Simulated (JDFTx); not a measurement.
**Energy of CoSi2 along an even scaling of the cell**

System: CoSi2 (3 atoms in the cell).
Method: Kohn-Sham DFT of a periodic cell, PBEsol, PseudoDojo-SR-PBEsol-0.4.1-standard, spin-polarised (JDFTx 1.7.0 (patched build)).

The 7 runs differ only in the geometry, by an even scaling of the cell at fixed fractional positions. The structure derives from an entry of the Crystallography Open Database.

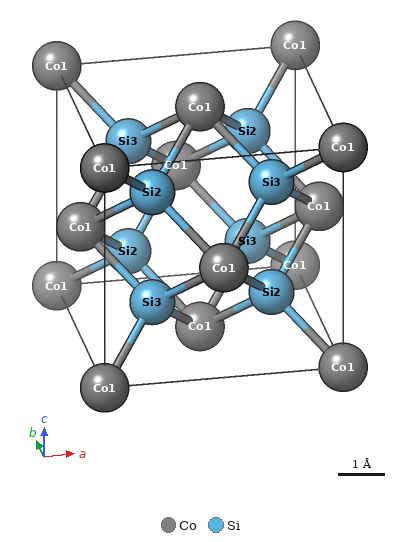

Figure 1. The structure of run 4 (ball-and-stick view of the cell 4 times as large as that of the calculation, set on its symmetry axes, seen at an oblique angle; atoms are numbered from 1 in the order of the input).

## Input of run 4
```
lattice \
    0.0000000000     5.0606865617     5.0606865617 \
    5.0606865617     0.0000000000     5.0606865617 \
    5.0606865617     5.0606865617     0.0000000000
coords-type Lattice
ion Co     0.0000000000     0.0000000000     0.0000000000 1
ion Si     0.7500000000     0.7500000000     0.7500000000 1
ion Si     0.2500000000     0.2500000000     0.2500000000 1

ion-species pseudo/Co.upf
ion-species pseudo/Si.upf
elec-cutoff 48 384
elec-ex-corr gga-PBEsol
kpoint-folding 9 9 9
elec-smearing Fermi 0.0018374661
elec-n-bands 20
spintype z-spin
initial-magnetic-moments Co 2
elec-initial-magnetization 2 no
electronic-SCF nIterations 100 energyDiffThreshold 1e-09
electronic-minimize nIterations 30 energyDiffThreshold 1e-7
forces-output-coords Cartesian

dump-name run.$VAR
dump End Ecomponents EigStats BandEigs Kpoints Forces Stress
```

Command:
```bash
jdftx -c 1 -i CoSi2.in -o CoSi2.out
```

Lattice vectors (Å) and fractional positions of run 4:
```
   0.000000    2.678000    2.678000
   2.678000    0.000000    2.678000
   2.678000    2.678000    0.000000
Co  0.000000  0.000000  0.000000
Si  0.750000  0.750000  0.750000
Si  0.250000  0.250000  0.250000
```

Run 2 differs from it as follows:
```diff
-    0.0000000000     5.0606865617     5.0606865617 \
-    5.0606865617     0.0000000000     5.0606865617 \
-    5.0606865617     5.0606865617     0.0000000000
+    0.0000000000     4.9922905212     4.9922905212 \
+    4.9922905212     0.0000000000     4.9922905212 \
+    4.9922905212     4.9922905212     0.0000000000
```

## Results, with one run withheld

| run | volume per atom (Å³) | free energy per atom, from the lowest run given (meV) | pressure (GPa) |
| --- | --- | --- | --- |
| 1 | 12.036 | 10.74 | 7.85 |
| 2 | 12.292 | ? | ? |
| 3 | 12.548 | 0.00 | −0.85 |
| 4 | 12.804 | 4.31 | −4.53 |
| 5 | 13.060 | 14.18 | −7.80 |
| 6 | 13.316 | 29.00 | −10.72 |
| 7 | 13.572 | 48.20 | −13.32 |

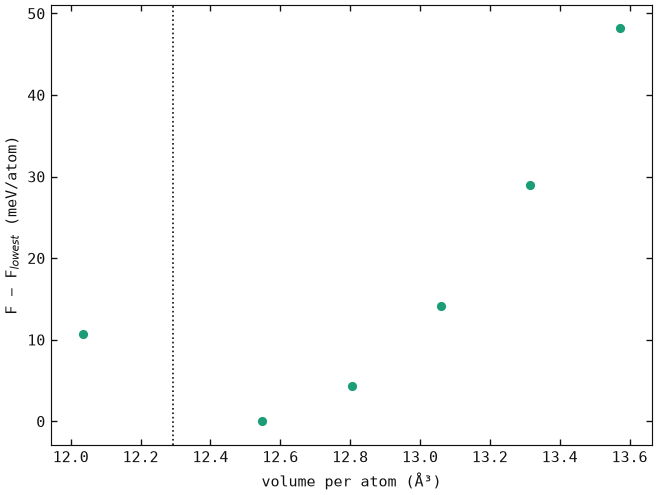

Figure 2. Free energy per atom of the runs given; the dotted line marks run 2.

Estimate the energy of run 2 from the others.

A cubic polynomial in V^(−2/3) (the Birch–Murnaghan form), fitted to the 6 runs given, misses them by at most 0.01 meV per atom. With x = V^(−2/3) − 0.18206 Å⁻², it reads F = 6.4564 − 3591.6 x + 4.8523e+05 x² + 8.0026e+05 x³ (meV per atom). At run 2 it gives 1.88 meV per atom, and the run itself gives 1.90. The slope of the fit gives a pressure −dF/dV of 3.28 GPa there, and the run prints 3.26 GPa. The fit has its minimum at 12.494 Å³ per atom, where V d²F/dV² gives 194 GPa: the bulk modulus at this level, since symmetry fixes the shape and the positions.

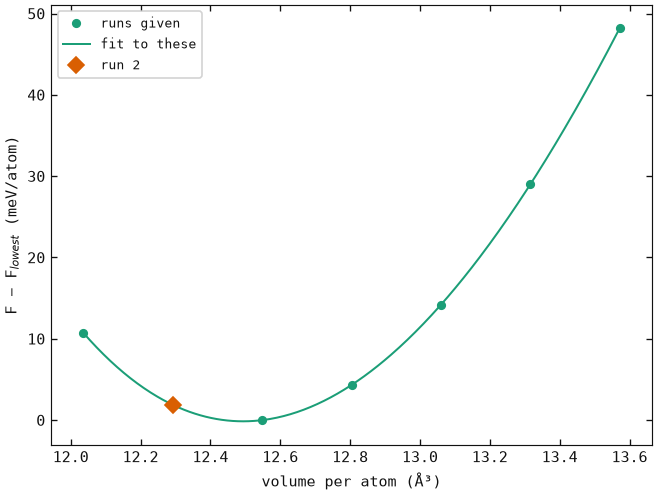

Figure 3. The fit and the withheld run.

## Some lines of the output (run 2)
```
[...]
unit cell volume = 248.845
     Etot =     -150.4159430278483569
        F =     -150.4163232717388325
	HOMO-LUMO gap: +0.001196
	Optical gap  : +0.033000 at state 41 ( [ +0.000000 +0.111111 +0.222222 ] spin -1 )
```

Cost: 7 timed runs behind this (PBEsol equation of state; inputs of 3 atoms) took 9.5 to 10 min of wall time each (median 9.9 min), on one thread of Arm Neoverse V1. The hosts were shared with other jobs.
